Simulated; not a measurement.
MnN (space group Fm-3m, No. 225). Coordinates: the input geometry of an electronic-structure calculation (not necessarily at equilibrium).

```
Mn N
1.0
     4.04001    0.00000    0.00000
     0.00000    4.04001    0.00000
     0.00000    0.00000    4.04001
Mn N
4 4
Cartesian
  0.0000 0.0000 0.0000
  0.0000 2.0200 2.0200
  2.0200 0.0000 2.0200
  2.0200 2.0200 0.0000
  2.0200 0.0000 0.0000
  2.0200 2.0200 2.0200
  0.0000 0.0000 2.0200
  0.0000 2.0200 0.0000
```

Describe the stacking along [111], with columns A (0, 0), B (1/3, 2/3), C (2/3, 1/3) of the hexagonal mesh spanned by (a − b)/2 and (b − c)/2.

Mn(A) – N(C) – Mn(B) – N(A) – Mn(C) – N(B) (six layers in 7.00 Å).

N layers alone: CAB, the cubic close-packed type.

Mn: three octahedral sites, counted in one hexagonal cell.

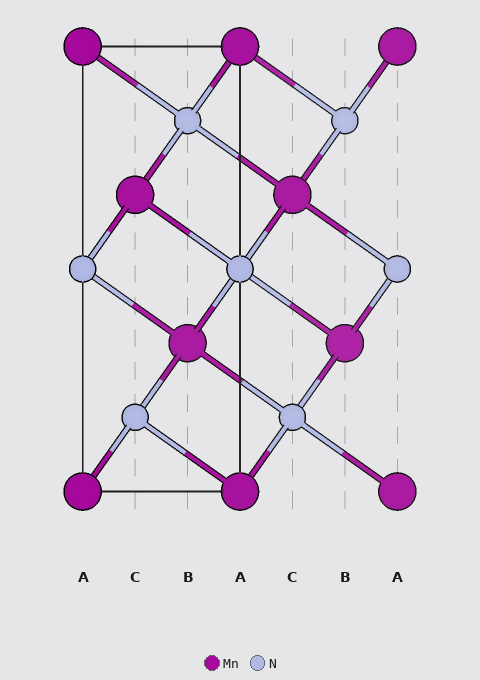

Projection along an edge of the hexagonal mesh, stacking direction [111] upwards. The dashed lines mark the three columns A (0, 0), B (1/3, 2/3) and C (2/3, 1/3). The box is the hexagonal cell of the face-centred cubic lattice. The sequence starts with the first layer at or above the cell's origin.

Run time: the PBEsol single point behind this (2 atoms in its input) took 25 s (wall time) on one thread (processor not recorded). The program was a development build.
